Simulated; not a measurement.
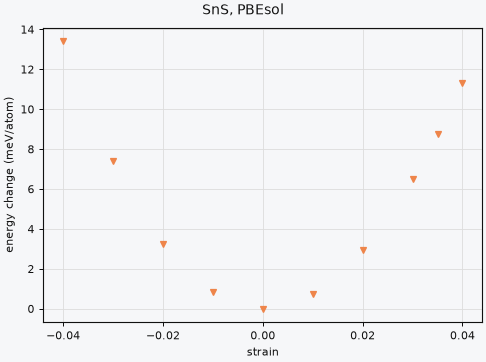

The figure shows the energy change against strain for SnS, space group Pnma (No. 62).

Structure:
```
CELL_PARAMETERS angstrom
11.09675 0.00000 0.00000
0.00000 3.98441 0.00000
0.00000 0.00000 4.23154
ATOMIC_POSITIONS crystal
Sn 0.11858 0.25000 0.11017
Sn 0.38142 0.75000 0.61017
Sn 0.61858 0.25000 0.38983
Sn 0.88142 0.75000 0.88983
S 0.85335 0.25000 0.47475
S 0.64665 0.75000 0.97475
S 0.35335 0.25000 0.02525
S 0.14665 0.75000 0.52525
```

How it was computed, with an electronic-structure code: homogeneous strain of a crystal along one Voigt pattern with engineering shear, fractional coordinates fixed, by plane-wave density functional theory with PAW datasets, free energies less that of the undisturbed cell; scalar-relativistic. Level: PBEsol, no spin polarisation.

wave cutoff 420 eV; k mesh 4×8×6; occupations Gaussian; smearing width 0.05 eV; k shift (0, 0, 0) (mesh steps); start relaxed; strain pattern (0, 1, 0, 0, 0, 0) (xx yy zz yz xz xy with engineering shear).

> Is the starting structure at a minimum along this coordinate?

Yes: the energy rises on both sides of the starting structure, which is therefore a minimum along this path.

> Which elastic constant follows from the slope of the stress, and how large is it?

The slope of stress against strain at the start, which at zero pressure is the clamped-ion constant C22, is 106 GPa.

> What does the calculation give for the second derivative of tensile stress?

−610 GPa.

> What does the calculation give for the tensile stress at start?

−0.014 GPa.

Time and hardware: 10 of the runs behind this (PBEsol single point; inputs of 8 atoms) took 5.5 to 8 s of wall time each (median 6.2 s), on 2 threads of AMD EPYC 9R45 (Zen 5). Launch command: `dft run input.yaml --threads 2 --pin off --max-ram 5120MiB --backend cpu --events-out ev --progress --plain --runs-dir out`. The hosts were shared, so the times are rough. The program was a development build.
